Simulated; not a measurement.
# Energy of InSb along an even scaling of the cell

System: InSb (4 atoms in the cell).
Method: DFT PBE, scalar-relativistic, plane waves, PAW, no spin polarisation.

The 5 runs differ only in the geometry, by an even scaling of the cell at fixed fractional positions. The structure derives from a Materials Project entry.

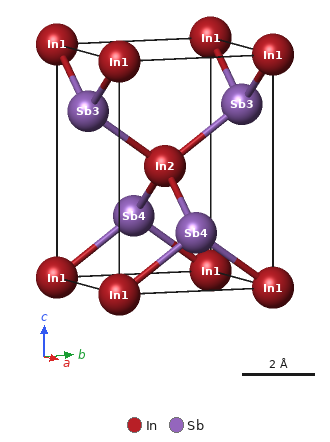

Figure 1. The structure of run 3 (ball-and-stick view of the cell of the calculation, seen slightly off an axis; atoms are numbered from 1 in the order of the input).

## Input of run 3
```yaml
crystal:
  lattice:
    - [3.2834446007, 3.2834446007, 0.0]
    - [-3.2834446007, 3.2834446007, 0.0]
    - [0.0, 0.0, 6.5668892014]
  atoms:
    - { symbol: In, position: [0.0, 0.0, 0.0] }
    - { symbol: In, position: [0.5, 0.5, 0.5] }
    - { symbol: Sb, position: [0.5, 0.0, 0.75] }
    - { symbol: Sb, position: [0.0, 0.5, 0.25] }
basis:
  ecutwfc: 420
kpoints:
  mp_grid: { grid: [12, 12, 8] }
hamiltonian:
  xc: pbe
scf:
  occupations: { method: gaussian, width: 0.1 }
output:
  forces: true
  stress: true
  eigenvalues: true
```

Command:
```bash
dft run input.yaml --threads 1 --pin off --max-ram 2560MiB --backend cpu --events-out ev --progress --plain --runs-dir out
```

Lattice vectors (Å) and fractional positions of run 3:
```
   3.283445    3.283445    0.000000
  -3.283445    3.283445    0.000000
   0.000000    0.000000    6.566889
In  0.000000  0.000000  0.000000
In  0.500000  0.500000  0.500000
Sb  0.500000  0.000000  0.750000
Sb  0.000000  0.500000  0.250000
```

Run 4 differs from it as follows:
```diff
-    - [3.2834446007, 3.2834446007, 0.0]
-    - [-3.2834446007, 3.2834446007, 0.0]
-    - [0.0, 0.0, 6.5668892014]
+    - [3.3497768149, 3.3497768149, 0.0]
+    - [-3.3497768149, 3.3497768149, 0.0]
+    - [0.0, 0.0, 6.6995536298]
```

## Results, with one run withheld

```csv
run,volume per atom (Å³),"free energy per atom, from the lowest run given (meV)",pressure (GPa)
1,33.297,34.76,4.24
2,34.337,12.63,2.62
3,35.399,0.00,1.23
4,37.588,?,?
5,38.715,9.43,−1.86
```

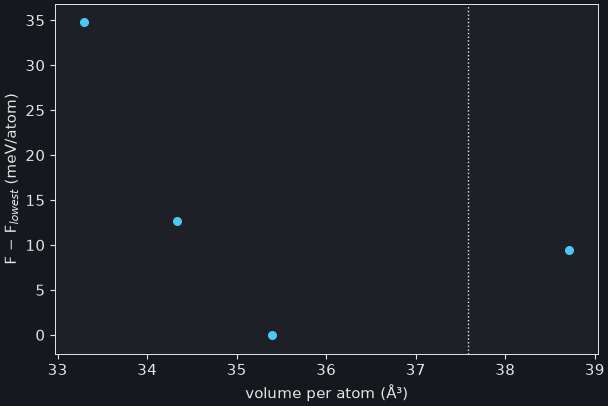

Figure 2. Free energy per atom of the runs given; the dotted line marks run 4.

Estimate the energy of run 4 from the others.

A quadratic polynomial in V^(−2/3) (the Birch–Murnaghan form), fitted to the 4 runs given, misses them by at most 0.09 meV per atom. With x = V^(−2/3) − 0.09285 Å⁻², it reads F = 0.37401 + 4719.6 x + 1.1658e+06 x² (meV per atom). At run 4 it gives −1.00 meV per atom, and the run itself gives −0.71. The slope of the fit gives a pressure −dF/dV of −1.01 GPa there, and the run prints −0.99 GPa. The fit has its minimum at 36.533 Å³ per atom, where V d²F/dV² gives 37.5 GPa: the bulk modulus at this level, since symmetry fixes the shape and the positions.

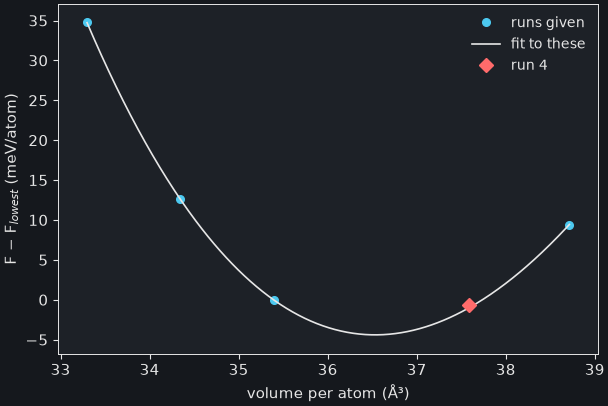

Figure 3. The fit and the withheld run.

## Output, shortened to warnings, some set-up lines, iterations and results (run 4)
```
Basis set: ecut = 420 eV, 2935 PW (Γ), exchange–correlation on 64×64×90 points (8 copies of the dense FFT grid, shifted against one another)
Symmetry: 16 space group operations
k-points: 140 of 1152 (time reversal used)
Initial density: superposition of atomic densities (neutral atoms: chi_scale 0, normalization atom), corrected by the library's trained network
[...]
SCF iter   1: F=—  HF=-24165.167778 eV  |F-HF|=—  |Δ(HF+E_count)|=         —  Δρ=1.53e-3  dr2=8.70e-3  ethr=1.77e-3  ⟨swp⟩=6.3  Hψ=19646  notcnv=0
SCF iter   2: F=—  HF=-24165.162488 eV  |F-HF|=—  |Δ(HF+E_count)|=   5.29e-3  Δρ=8.93e-4  dr2=2.44e-3  ethr=1.55e-5  ⟨swp⟩=2.0  Hψ=8102  notcnv=0
SCF iter   3: F=—  HF=-24165.162695 eV  |F-HF|=—  |Δ(HF+E_count)|=   2.07e-4  Δρ=4.15e-4  dr2=2.78e-4  ethr=4.36e-6  ⟨swp⟩=2.0  Hψ=7041  notcnv=0  defer=1
SCF iter   4: F=—  HF=-24165.162806 eV  |F-HF|=—  |Δ(HF+E_count)|=   1.11e-4  Δρ=1.86e-4  dr2=6.96e-5  ethr=4.97e-7  ⟨swp⟩=2.2  Hψ=6677  notcnv=0  defer=2
SCF iter   5: F=—  HF=-24165.162869 eV  |F-HF|=—  |Δ(HF+E_count)|=   6.37e-5  Δρ=8.88e-5  dr2=7.71e-6  ethr=1.24e-7  ⟨swp⟩=2.0  Hψ=7041  notcnv=0  defer=2
SCF iter   6: F=—  HF=-24165.162868 eV  |F-HF|=—  |Δ(HF+E_count)|=   9.63e-7  Δρ=1.12e-5  dr2=1.70e-7  ethr=1.38e-8  ⟨swp⟩=2.9  Hψ=8361  notcnv=0  defer=2
SCF iter   7: F=-24165.162869 eV  HF=-24165.162869 eV  |F-HF|=6.99e-9  |Δ(HF+E_count)|=   4.63e-7  Δρ=4.42e-6  dr2=2.10e-8  ethr=1.79e-10  ⟨swp⟩=9.9  Hψ=20983  notcnv=0
SCF 1 converged in 7 iterations: F = -24165.162869 eV  dr2 = 2.10e-8
SCF converged after 7 iterations
Free energy (F): -24165.162869 eV
Harris-Foulkes:  -24165.162869 eV  (|F-HF|=6.99e-9)
Internal energy: -24165.162641 eV  (E = F + TS)
E sigma→0 (E₀):  -24165.162755 eV
Entropy (-TS):   -0.000227 eV (-0.057 meV/atom)
Fermi energy:    6.240631 eV
--- Per-component energies (eV) ---
  E_band       = -578.543835
  E_kinetic    = 896.783266
  E_local      = -6650.005964  (includes V_loc(G=0)·N_el)
  E_nonlocal   = 1459.093162
  E_hartree    = 2851.107752
  E_xc         = -705.434551
  E_vxc        = -388.304117  (∫ρ·V_xc dr)
  E_paw        = -17461.836545  (= ΣΔE_a)
  E_vpaw       = -1598.337307  (= ΣTr[D̂ρ^β])
  E_aug_tail   = 0.000049  (compensation charges beyond the density's cutoff)
  E_ewald      = -4554.869811
  E_smearing   = -0.000227  (= −TS)
  E_closure    = 0.000000  (closes the sum)
  Σ components = -24165.162869   (vs F -24165.162869, Δ=0.00e0)
--- Forces (eV/Å), atoms counted from 1 ---
  atom   1  In     0.00000000     0.00000000     0.00000000
  atom   2  In     0.00000000     0.00000000    -0.00000000
  atom   3  Sb     0.00000000     0.00000000    -0.00000000
  atom   4  Sb     0.00000000     0.00000000    -0.00000000
  max |Σ_I F_I| component: 2.78e-17 eV/Å
--- Stress (GPa, compression-positive) ---
       -0.991899       0.000000      -0.000000
        0.000000      -0.991899      -0.000000
       -0.000000      -0.000000      -0.995701
  P = ⅓ Tr σ = -0.9932 GPa (-9.932 kbar)
```

Cost: 5 timed runs behind this (PBE single point; inputs of 4 atoms) took 44 to 55 s of wall time each (median 47 s), on one thread of Intel Xeon Platinum 8259CL (Skylake/Cascade Lake). The hosts were shared, and the program was a development build.
